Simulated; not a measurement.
Run report: Ir, geometry relaxation

System: Ir (1 atom in the cell).
Method: DFT, r2SCAN, plane waves, PAW, no spin polarisation.

The structure was made by swapping elements on the sites of another compound; it need not be a known phase. Some settings of this run were made unusual or wrong on purpose. Figures and captions count atoms from 1; the log counts them from 0 in places.

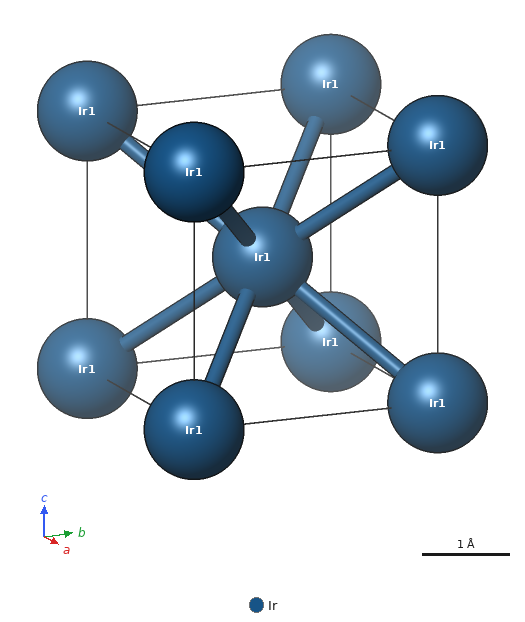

The input geometry (ball-and-stick view of the cell 2 times as large as that of the calculation, set on its symmetry axes, seen slightly off an axis; atoms are numbered from 1 in the order of the input). Near neighbours in the crystal (not all of them lie inside the picture): Ir has 8 Ir at 2.67 Å.

## Input
```yaml
crystal:
  lattice:
    - [-1.5433355255, 1.5433355255, 1.5433355255]
    - [1.5433355255, -1.5433355255, 1.5433355255]
    - [1.5433355255, 1.5433355255, -1.5433355255]
  atoms:
    - { symbol: Ir, position: [0.0, 0.0, 0.0] }
basis:
  ecutwfc: 500
kpoints:
  mp_grid: { grid: [18, 18, 18] }
hamiltonian:
  xc: r2scan
scf:
  occupations: { method: gaussian, width: 1.0 }
  max_iter: 60
output:
  forces: true
  eigenvalues: true
  stress: true
relax:
  adjacent_minimum: "off"
  f_tol: 0.01
  max_steps: 60
  cell: { stress_tol: 0.1 }
```

Command:
```bash
dft run input.yaml --threads 1 --pin off --max-ram 2560MiB --backend cpu --events-out ev --progress --plain --runs-dir out
```

## Output
```
The last accepted step is kept in [file] (removed where the run ends without a failure and the disk answers)
band count auto-derived: 14 (N_el = 17.0; filled up to band 9; 13 by the electrons, moments and atoms)
Engine: dft, x86_64-unknown-linux-gnu
Pseudopotentials: kind: paw
Pseudopotential: Ir, paw, valence charge 17, recommended cutoff 500 eV (meta_gga), Ir.paw
Functional definition: r2SCAN
  parameter k0 = 0.174
  parameter k1 = 0.065
  parameter a1 = 4.9479
  exchange = r2scan_x(k0 = k0, k1 = k1, a1 = a1)
  correlation = r2scan_c
Crystal: 1 atoms, lattice volume = 14.704 Å³
Basis set: ecut = 500 eV, 369 PW (Γ), exchange–correlation on 80×80×80 points (64 copies of the dense FFT grid, shifted against one another)
Bands: 14, of which v1, the nominal top of the filled ones, is band 9 counted from 1 (8 counted from 0)
Symmetry: 48 space group operations
Space group: Im-3m (ITA 229), of the structure as read, at distance tolerance 2.4e-5 Å
k-points: 195 of 5832
Non-local potential: Ir, projectors of the file, l = 0: 3, l = 1: 2, l = 2: 2, l = 3: 1
PAW form: soft (Blöchl's): semilocal exchange-correlation on the pseudo side does not see the compensation charge
PAW frozen core: Ir, regenerated for the run's functional (the file was generated under x = pbe(κ = 0.804, μ = 0.2195149727645171), c = pbe(β = 0.06672455060314922))
PAW one-centre angular grid: Ir, 590 points (default); XC on 160 Gauss nodes
Initial density: superposition of atomic densities (neutral atoms: chi_scale 0, normalization atom), corrected by the library's trained network
Initial wavefunctions: pseudopotential atomic-orbital guess
Functional: x = r2scan, c = r2scan; τ floored in thin density (d = 2e-4 eV/Å³)
SCF iter   1: F=—  HF=-11948.429393 eV  |F-HF|=—  |Δ(HF+E_count)|=         —  Δρ=1.38e-2  dr2=1.66e-2  dr2_τ=3.45e-2  ethr=1.77e-3  ⟨swp⟩=5.0  Hψ=13247  notcnv=0
preconditioner: auto → none  [metal: Δε(μ)=0.004 eV  Ē_g=16.734 eV  σ=1.000 eV  W_gap=0.00  n_scr=0 (ndim 8)  ℏωp=29.1 eV  f_vac=0.000  D(μ)=1.43/eV (n_scr^D=18)]
SCF iter   2: F=—  HF=-11948.449920 eV  |F-HF|=—  |Δ(HF+E_count)|=   2.05e-2  Δρ=5.32e-3  dr2=9.54e-4  dr2_τ=8.70e-4  ethr=9.75e-5  ⟨swp⟩=2.6  Hψ=5413  notcnv=0
SCF iter   3: F=—  HF=-11948.450544 eV  |F-HF|=—  |Δ(HF+E_count)|=   6.23e-4  Δρ=2.12e-3  dr2=1.48e-4  dr2_τ=2.63e-5  ethr=5.61e-6  ⟨swp⟩=2.0  Hψ=3224  notcnv=0
SCF iter   4: F=—  HF=-11948.450680 eV  |F-HF|=—  |Δ(HF+E_count)|=   1.36e-4  Δρ=1.80e-4  dr2=3.17e-6  dr2_τ=2.89e-7  ethr=8.73e-7  ⟨swp⟩=2.1  Hψ=3566  notcnv=0
SCF iter   5: F=—  HF=-11948.450683 eV  |F-HF|=—  |Δ(HF+E_count)|=   2.63e-6  Δρ=9.10e-5  dr2=1.19e-6  dr2_τ=1.58e-7  ethr=1.86e-8  ⟨swp⟩=2.0  Hψ=4244  notcnv=0
SCF iter   6: F=—  HF=-11948.450682 eV  |F-HF|=—  |Δ(HF+E_count)|=   3.35e-7  Δρ=2.93e-5  dr2=1.25e-7  dr2_τ=3.63e-9  ethr=7.03e-9  ⟨swp⟩=2.4  Hψ=3608  notcnv=0
SCF iter   7: F=-11948.450682 eV  HF=-11948.450682 eV  |F-HF|=2.49e-9  |Δ(HF+E_count)|=   3.53e-8  Δρ=5.16e-6  dr2=3.78e-9  dr2_τ=1.47e-10  ethr=5.88e-10  ⟨swp⟩=5.2  Hψ=8667  notcnv=0
SCF 1 converged in 7 iterations: F = -11948.450682 eV  dr2 = 3.78e-9
  greatest PAW one-centre occupation: 1.001 electrons in one spin orbital (limit 2), on the Ir atom at site 0 (counted from 0), in its partial waves of l = 1
relax step   1: F+E_penalty+E_count = -11948.45068244 eV  Δ(F+E_penalty+E_count) = +0.000e0 eV  max|allowed force component| = 0.000e0 eV/Å  Δτ_max = 0.0000 Å  P = +5.354 GPa  Ω = 14.704 Å³  (7 SCF iters, dr2 threshold 1.00e-7 eV, accepted)
Crystal: 1 atoms, lattice volume = 15.390 Å³
Basis set: ecut = 500 eV, 381 PW (Γ), exchange–correlation on 80×80×80 points (64 copies of the dense FFT grid, shifted against one another)
Initial density: handed on by an earlier stage of this run
Initial wavefunctions: those handed on with the density
iter 1 solved again at ethr=1.17e-5 eV; its pass at ethr=3.10e-3 eV (dr2=1.98e-3 eV) is discarded
SCF iter   1: F=—  HF=-11948.369207 eV  |F-HF|=—  |Δ(HF+E_count)|=         —  Δρ=3.94e-3  dr2=2.46e-3  dr2_τ=7.32e-2  ethr=1.17e-5  ⟨swp⟩=1.1  Hψ=16987  notcnv=0
preconditioner: auto → none  [metal: Δε(μ)=0.017 eV  Ē_g=16.056 eV  σ=1.000 eV  W_gap=0.01  n_scr=0 (ndim 8)  ℏωp=28.4 eV  f_vac=0.000  D(μ)=1.50/eV (n_scr^D=18)]
SCF iter   2: F=—  HF=-11948.442943 eV  |F-HF|=—  |Δ(HF+E_count)|=   7.37e-2  Δρ=3.32e-3  dr2=1.66e-3  dr2_τ=5.95e-4  ethr=1.17e-5  ⟨swp⟩=2.0  Hψ=4363  notcnv=0
SCF iter   3: F=—  HF=-11948.442444 eV  |F-HF|=—  |Δ(HF+E_count)|=   5.00e-4  Δρ=1.40e-3  dr2=2.77e-4  dr2_τ=4.09e-5  ethr=9.76e-6  ⟨swp⟩=1.8  Hψ=3633  notcnv=0
SCF iter   4: F=—  HF=-11948.442390 eV  |F-HF|=—  |Δ(HF+E_count)|=   5.33e-5  Δρ=5.28e-4  dr2=4.33e-5  dr2_τ=5.20e-6  ethr=1.63e-6  ⟨swp⟩=2.2  Hψ=4256  notcnv=0
SCF iter   5: F=—  HF=-11948.442380 eV  |F-HF|=—  |Δ(HF+E_count)|=   1.01e-5  Δρ=2.79e-4  dr2=1.23e-5  dr2_τ=8.36e-7  ethr=2.55e-7  ⟨swp⟩=1.0  Hψ=2765  notcnv=0
SCF iter   6: F=—  HF=-11948.442377 eV  |F-HF|=—  |Δ(HF+E_count)|=   2.93e-6  Δρ=1.46e-4  dr2=3.35e-6  dr2_τ=3.01e-7  ethr=7.21e-8  ⟨swp⟩=1.0  Hψ=2770  notcnv=0
SCF iter   7: F=—  HF=-11948.442377 eV  |F-HF|=—  |Δ(HF+E_count)|=   7.98e-7  Δρ=7.55e-5  dr2=8.96e-7  dr2_τ=9.19e-8  ethr=1.97e-8  ⟨swp⟩=1.0  Hψ=2775  notcnv=0
SCF iter   8: F=-11948.442376 eV  HF=-11948.442376 eV  |F-HF|=7.11e-8  |Δ(HF+E_count)|=   2.59e-7  Δρ=2.51e-5  dr2=9.92e-8  dr2_τ=1.04e-8  ethr=5.88e-10  ⟨swp⟩=3.0  Hψ=9651  notcnv=0
SCF 2 converged in 8 iterations: F = -11948.442376 eV  dr2 = 9.92e-8
  greatest PAW one-centre occupation: 1.000 electrons in one spin orbital (limit 2), on the Ir atom at site 0 (counted from 0), in its partial waves of l = 1
relax step   2: F+E_penalty+E_count = -11948.44237620 eV  Δ(F+E_penalty+E_count) = +8.306e-3 eV  max|allowed force component| = 0.000e0 eV/Å  Δτ_max = 0.0000 Å  P = -8.346 GPa  Ω = 15.390 Å³  energy of the carried Pulay correction = -5.182e-4 eV  (8 SCF iters, dr2 threshold 1.00e-7 eV, rejected (line search))
Crystal: 1 atoms, lattice volume = 14.965 Å³
iter 1 solved again at ethr=2.91e-6 eV; its pass at ethr=3.10e-3 eV (dr2=4.95e-4 eV) is discarded
SCF iter   1: F=—  HF=-11948.430361 eV  |F-HF|=—  |Δ(HF+E_count)|=         —  Δρ=1.68e-3  dr2=4.15e-4  dr2_τ=2.74e-2  ethr=2.91e-6  ⟨swp⟩=1.8  Hψ=16835  notcnv=0
preconditioner: auto → none  [metal: Δε(μ)=0.005 eV  Ē_g=16.499 eV  σ=1.000 eV  W_gap=0.00  n_scr=0 (ndim 8)  ℏωp=28.8 eV  f_vac=0.000  D(μ)=1.45/eV (n_scr^D=18)]
SCF iter   2: F=—  HF=-11948.454564 eV  |F-HF|=—  |Δ(HF+E_count)|=   2.42e-2  Δρ=1.21e-3  dr2=2.00e-4  dr2_τ=7.81e-5  ethr=2.44e-6  ⟨swp⟩=2.0  Hψ=4501  notcnv=0
SCF iter   3: F=—  HF=-11948.454506 eV  |F-HF|=—  |Δ(HF+E_count)|=   5.79e-5  Δρ=4.98e-4  dr2=2.80e-5  dr2_τ=4.32e-6  ethr=1.18e-6  ⟨swp⟩=2.1  Hψ=3732  notcnv=0
SCF iter   4: F=—  HF=-11948.454509 eV  |F-HF|=—  |Δ(HF+E_count)|=   3.09e-6  Δρ=2.52e-4  dr2=9.48e-6  dr2_τ=1.06e-6  ethr=1.65e-7  ⟨swp⟩=2.0  Hψ=4285  notcnv=0
SCF iter   5: F=—  HF=-11948.454505 eV  |F-HF|=—  |Δ(HF+E_count)|=   4.16e-6  Δρ=1.26e-4  dr2=2.38e-6  dr2_τ=1.33e-7  ethr=5.58e-8  ⟨swp⟩=1.2  Hψ=2888  notcnv=0
SCF iter   6: F=—  HF=-11948.454504 eV  |F-HF|=—  |Δ(HF+E_count)|=   1.52e-6  Δρ=5.79e-5  dr2=4.99e-7  dr2_τ=3.84e-8  ethr=1.40e-8  ⟨swp⟩=1.5  Hψ=3244  notcnv=0
SCF iter   7: F=—  HF=-11948.454502 eV  |F-HF|=—  |Δ(HF+E_count)|=   2.03e-6  Δρ=2.84e-5  dr2=1.19e-7  dr2_τ=1.13e-8  ethr=2.94e-9  ⟨swp⟩=1.2  Hψ=2935  notcnv=0
SCF iter   8: F=—  HF=-11948.454502 eV  |F-HF|=—  |Δ(HF+E_count)|=   3.62e-8  Δρ=6.25e-6  dr2=5.74e-9  dr2_τ=5.53e-10  ethr=7.01e-10  ⟨swp⟩=2.5  Hψ=3785  notcnv=0
SCF iter   9: F=—  HF=-11948.454502 eV  |F-HF|=—  |Δ(HF+E_count)|=   1.74e-9  Δρ=8.74e-7  dr2=1.07e-10  dr2_τ=1.04e-11  ethr=3.38e-11  ⟨swp⟩=2.4  Hψ=3904  notcnv=0
SCF iter  10: F=-11948.454502 eV  HF=-11948.454502 eV  |F-HF|=3.64e-12  |Δ(HF+E_count)|=  3.64e-11  Δρ=2.61e-8  dr2=3.15e-14  dr2_τ=7.71e-14  ethr=1.00e-12  ⟨swp⟩=4.0  Hψ=8478  notcnv=0
SCF 3 converged in 10 iterations: F = -11948.454502 eV  dr2 = 3.15e-14
relax step   3: F+E_penalty+E_count = -11948.45450169 eV  Δ(F+E_penalty+E_count) = -3.819e-3 eV  max|allowed force component| = 0.000e0 eV/Å  Δτ_max = 0.0000 Å  P = -0.313 GPa  Ω = 14.965 Å³  energy of the carried Pulay correction = -1.997e-4 eV  (10 SCF iters, accepted)
Crystal: 1 atoms, lattice volume = 14.950 Å³
iter 1 solved again at ethr=4.26e-9 eV; its pass at ethr=3.10e-3 eV (dr2=7.24e-7 eV) is discarded
SCF iter   1: F=—  HF=-11948.454495 eV  |F-HF|=—  |Δ(HF+E_count)|=         —  Δρ=6.81e-5  dr2=6.93e-7  dr2_τ=3.58e-5  ethr=4.26e-9  ⟨swp⟩=2.0  Hψ=16247  notcnv=0
preconditioner: auto → none  [metal: Δε(μ)=0.007 eV  Ē_g=16.471 eV  σ=1.000 eV  W_gap=0.00  n_scr=0 (ndim 8)  ℏωp=28.8 eV  f_vac=0.000  D(μ)=1.45/eV (n_scr^D=18)]
SCF iter   2: F=—  HF=-11948.454528 eV  |F-HF|=—  |Δ(HF+E_count)|=   3.34e-5  Δρ=5.31e-5  dr2=3.98e-7  dr2_τ=1.48e-7  ethr=4.08e-9  ⟨swp⟩=2.0  Hψ=4442  notcnv=0
SCF iter   3: F=-11948.454528 eV  HF=-11948.454528 eV  |F-HF|=3.05e-8  |Δ(HF+E_count)|=   1.19e-7  Δρ=2.24e-5  dr2=6.23e-8  dr2_τ=9.26e-9  ethr=5.88e-10  ⟨swp⟩=2.6  Hψ=9180  notcnv=0
SCF 4 converged in 3 iterations: F = -11948.454528 eV  dr2 = 6.23e-8
relax step   4: F+E_penalty+E_count = -11948.45452795 eV  Δ(F+E_penalty+E_count) = -2.626e-5 eV  max|allowed force component| = 0.000e0 eV/Å  Δτ_max = 0.0000 Å  P = -0.001 GPa  Ω = 14.950 Å³  energy of the carried Pulay correction = -1.883e-4 eV  (3 SCF iters, dr2 threshold 1.00e-7 eV, accepted)
Initial wavefunctions: pseudopotential atomic-orbital guess (no wavefunctions were taken with the density)
iter 1 solved again at ethr=1.67e-8 eV; its pass at ethr=3.10e-3 eV (dr2=2.85e-6 eV) is discarded
SCF iter   1: F=—  HF=-11948.454709 eV  |F-HF|=—  |Δ(HF+E_count)|=         —  Δρ=1.47e-4  dr2=1.68e-7  dr2_τ=9.84e-7  ethr=1.67e-8  ⟨swp⟩=3.1  Hψ=20574  notcnv=0
preconditioner: auto → none  [metal: Δε(μ)=0.007 eV  Ē_g=16.470 eV  σ=1.000 eV  W_gap=0.00  n_scr=0 (ndim 8)  ℏωp=28.8 eV  f_vac=0.000  D(μ)=1.45/eV (n_scr^D=18)]
SCF iter   2: F=—  HF=-11948.454719 eV  |F-HF|=—  |Δ(HF+E_count)|=   1.06e-5  Δρ=7.26e-5  dr2=3.04e-8  dr2_τ=2.31e-7  ethr=9.87e-10  ⟨swp⟩=2.1  Hψ=3783  notcnv=0
SCF iter   3: F=—  HF=-11948.454722 eV  |F-HF|=—  |Δ(HF+E_count)|=   3.12e-6  Δρ=1.14e-5  dr2=2.52e-9  dr2_τ=6.28e-9  ethr=1.79e-10  ⟨swp⟩=2.2  Hψ=3867  notcnv=0
SCF iter   4: F=-11948.454722 eV  HF=-11948.454722 eV  |F-HF|=3.22e-10  |Δ(HF+E_count)|=   6.96e-8  Δρ=1.03e-6  dr2=2.53e-11  dr2_τ=2.52e-11  ethr=1.00e-12  ⟨swp⟩=3.0  Hψ=10818  notcnv=0
SCF 5 converged in 4 iterations: F = -11948.454722 eV  dr2 = 2.53e-11
relax step   5: F+E_penalty+E_count = -11948.45472242 eV  Δ(F+E_penalty+E_count) = -1.945e-4 eV  max|allowed force component| = 0.000e0 eV/Å  Δτ_max = 0.0000 Å  P = +0.008 GPa  Ω = 14.950 Å³  stress off target by 7.85e-3 GPa  SCF on the basis re-selected at this cell (its energy is not comparable with the rows above)  (4 SCF iters)
```

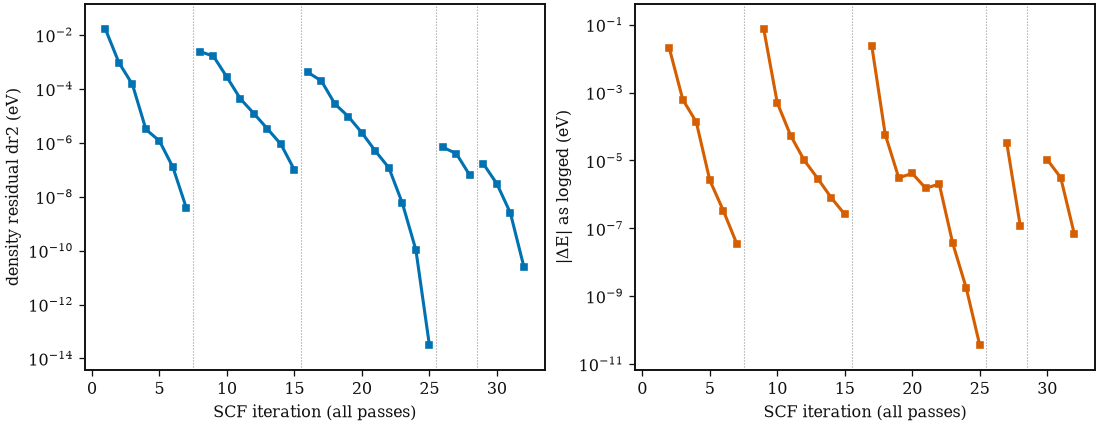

Convergence of the self-consistent field: density residual dr2 and size of the energy change against the SCF iteration. The dotted lines part the SCF passes of the relaxation: geometry steps, rejected trials and re-solves on a re-selected basis. The 5 passes take 3 to 10 iterations each, 32 in all.

```
basis re-selected at this cell: Δ(F+E_penalty+E_count) = -1.945e-4 eV, ΔP = +0.008 GPa vs the last step (what re-selecting the basis moved, of the pressure what is left beyond the Pulay correction that the steps carried, after the strain that the cell walked since its last selection, with what the two solves' SCF thresholds leave and, on support functions, any second-order correction that the steps lacked; it is no measure of the basis error at this ecutwfc). This SCF's stress stands 7.85e-3 GPa from its target on what of the cell is left free (relax.cell.stress_tol is 1.00e-1 GPa) and its largest allowed force component is 0.00e0 eV/Å (relax.f_tol is 1.00e-2 eV/Å): within both
SCF converged after 4 iterations
Free energy (F): -11948.454722 eV
Harris-Foulkes:  -11948.454722 eV  (|F-HF|=3.22e-10)
Internal energy: -11947.728606 eV  (E = F + TS)
E sigma→0 (E₀):  -11948.091664 eV
Entropy (-TS):   -0.726117 eV (-726.117 meV/atom)
Fermi energy:    23.705109 eV
--- Per-component energies (eV) ---
  E_band       = -122.665809
  E_kinetic    = 623.444137
  E_local      = -1133.548756  (includes V_loc(G=0)·N_el)
  E_nonlocal   = 74.916070
  E_hartree    = 432.203476
  E_xc         = -254.625142
  E_vxc        = -332.418438  (∫ρ·V_xc dr)
  E_paw        = -9250.075887  (= ΣΔE_a)
  E_vpaw       = -240.181812  (= ΣTr[D̂ρ^β])
  E_aug_tail   = -0.000022  (compensation charges beyond the density's cutoff)
  E_vtau       = 20.716028  (kinetic-family band-sum trace: ∫τ·v_τ [+ j·A + Jᵃ·Aᵃ] dr)
  E_ewald      = -2439.725589
  E_core_change = -0.316894  (= ΣΔE_core)
  E_smearing   = -0.726117  (= −TS)
  E_closure    = 0.000000  (closes the sum)
  Σ components = -11948.454722   (vs F -11948.454722, Δ=0.00e0)
--- Forces (eV/Å), atoms counted from 1 ---
  atom   1  Ir     0.00000000     0.00000000    -0.00000000
  max |Σ_I F_I| component: 9.76e-33 eV/Å
--- Stress (GPa, compression-positive) ---
        0.007845       0.000000      -0.000000
        0.000000       0.007845      -0.000000
        0.000000       0.000000       0.007845
  P = ⅓ Tr σ = 0.0078 GPa (0.078 kbar)
--- Band table (eV; the first three rows and the last of 195) ---
  k-point 0: bands = ["-70.7051", "-26.6167", "-26.6167", "-26.6167", "12.9490", "20.0596", "20.0596", "20.0596", "23.0720", "23.0720", "40.6637", "40.6637", "40.6637", "52.3039"]
  k-point 1: bands = ["-70.7032", "-26.6391", "-26.6242", "-26.6166", "13.0937", "19.9942", "20.0560", "20.1842", "22.9816", "23.0760", "40.7502", "40.8608", "40.8864", "50.6156"]
  k-point 2: bands = ["-70.6977", "-26.7033", "-26.6458", "-26.6164", "13.5142", "19.8104", "20.0323", "20.5527", "22.7703", "23.0907", "40.9301", "41.2987", "41.5382", "48.7384"]
  k-point 194: bands = ["-70.5911", "-27.1382", "-27.1382", "-27.1382", "16.6136", "16.6136", "25.1744", "25.1744", "25.1744", "31.7857", "31.7857", "31.7857", "38.7859", "44.8886"]
--- Relaxed structure (4 steps of the walk, 3 accepted, 1 SCFs on fresh bases) ---
  F+E_penalty+E_count = -11948.45472242 eV   max|allowed force component| = 0.000e0 eV/Å   (the final SCF, on the basis selected at the relaxed cell)
  cell:  # Å, volume = 14.9498 Å³
    - [-1.5518816061110265, 1.5518816061110265, 1.5518816061110265]
    - [1.5518816061110265, -1.5518816061110265, 1.5518816061110265]
    - [1.5518816061110265, 1.5518816061110265, -1.5518816061110265]
  atoms:
    - { symbol: Ir, position: [0.0, 0.0, 0.0] }
```

## Trajectory as extended XYZ (Å, eV, eV/Å), 5 frames, from step=1 to step=5
```
1
Lattice="-1.5433 1.5433 1.5433 1.5433 -1.5433 1.5433 1.5433 1.5433 -1.5433" Properties=species:S:1:pos:R:3:forces:R:3 step=1 energy=-11948.45068 pressure_GPa=5.35
Ir    0.0000    0.0000    0.0000    0.0000   0.0000   0.0000
1
Lattice="-1.5670 1.5670 1.5670 1.5670 -1.5670 1.5670 1.5670 1.5670 -1.5670" Properties=species:S:1:pos:R:3:forces:R:3 step=2 energy=-11948.44238 pressure_GPa=-8.35 accepted=F
Ir    0.0000    0.0000    0.0000    0.0000   0.0000   0.0000
1
Lattice="-1.5524 1.5524 1.5524 1.5524 -1.5524 1.5524 1.5524 1.5524 -1.5524" Properties=species:S:1:pos:R:3:forces:R:3 step=3 energy=-11948.45450 pressure_GPa=-0.31
Ir    0.0000    0.0000    0.0000    0.0000   0.0000   0.0000
1
Lattice="-1.5519 1.5519 1.5519 1.5519 -1.5519 1.5519 1.5519 1.5519 -1.5519" Properties=species:S:1:pos:R:3:forces:R:3 step=4 energy=-11948.45453 pressure_GPa=-0.00
Ir    0.0000    0.0000    0.0000    0.0000   0.0000   0.0000
1
Lattice="-1.5519 1.5519 1.5519 1.5519 -1.5519 1.5519 1.5519 1.5519 -1.5519" Properties=species:S:1:pos:R:3:forces:R:3 step=5 energy=-11948.45472 pressure_GPa=0.01
Ir    0.0000    0.0000    0.0000    0.0000   0.0000   0.0000
```

## Outcome

```tsv
quantity	value
outcome	converged
space group (tolerance 0.01 Å)	Im-3m (229)
electrons treated	17
free energy	−11948.4547 eV
Fermi energy	23.705 eV
gap on the k-point mesh	none (metallic)
pressure	0.01 GPa
final volume	14.95 Å³
largest force (length of the vector) at the end	under 0.001 eV/Å
final cell	a = 2.688 Å, b = 2.688 Å, c = 2.688 Å, α = 109.47°, β = 109.47°, γ = 109.47°
hardware	1 thread of Intel Xeon (Granite Rapids), 12 GiB of memory available, shared host
wall time	18 s
peak memory	0.43 GiB
```

## Diagnosis

A setting was made wrong on purpose: a smearing of electronvolts (`scf.occupations`). So wide a smearing fills empty bands and washes out gaps and moments. The program still converged, but the numbers can't be taken as results for the intended system.
